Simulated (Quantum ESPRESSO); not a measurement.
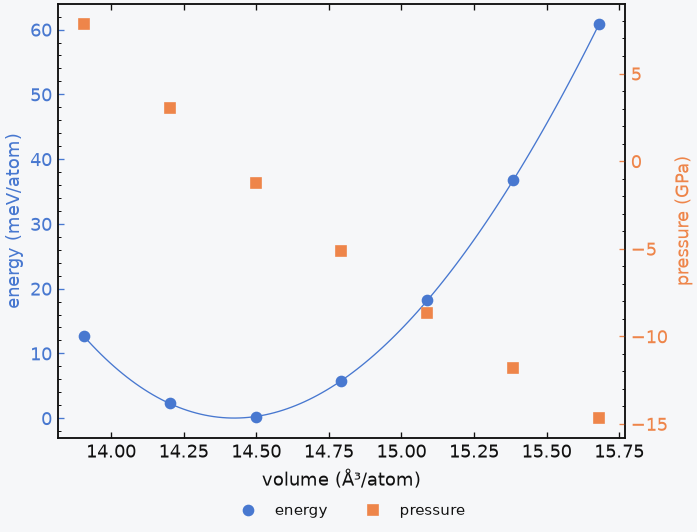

The plot gives the computed energy and pressure against volume for HfN, space group F-43m (No. 216).

Cell as given: a = 3.472 Å, b = 3.472 Å, c = 3.472 Å, α = 60.00°, β = 60.00°, γ = 60.00°; 2 atoms.

Calculation (Quantum ESPRESSO 7.5): plane-wave DFT, no spin polarisation; energies at scaled volumes of the given cell, shape and fractions fixed, counted from the fit's minimum, third-order Birch-Murnaghan fit. Level: PBEsol.

```json
{"setting": "k mesh", "value": "9×9×9"}
{"setting": "occupations", "value": "Fermi–Dirac"}
{"setting": "smearing width", "value": "0.05 eV"}
{"setting": "potentials", "value": "GBRV 1.5 PBEsol"}
{"setting": "wave cutoff", "value": "612.3 eV"}
{"setting": "density cutoff", "value": "4898 eV"}
```

Give the values behind the plot as a table.

| volume (Å³/atom) | energy (meV/atom) | pressure (GPa) |
| --- | --- | --- |
| 13.91 | 12.64 | 7.83 |
| 14.20 | 2.27 | 3.04 |
| 14.50 | 0.22 | −1.26 |
| 14.79 | 5.80 | −5.15 |
| 15.09 | 18.19 | −8.66 |
| 15.38 | 36.76 | −11.82 |
| 15.68 | 60.87 | −14.67 |

The PBEsol equation of state behind this (2 atoms in its input) needed 51 s of wall time on 2 MPI ranks of Intel Xeon 6975P-C (Granite Rapids). Launch command: `OMP_NUM_THREADS=1 mpirun -n 2 pw.x -nk 2 -in pw.in > pw.out`. The host was shared with other jobs.
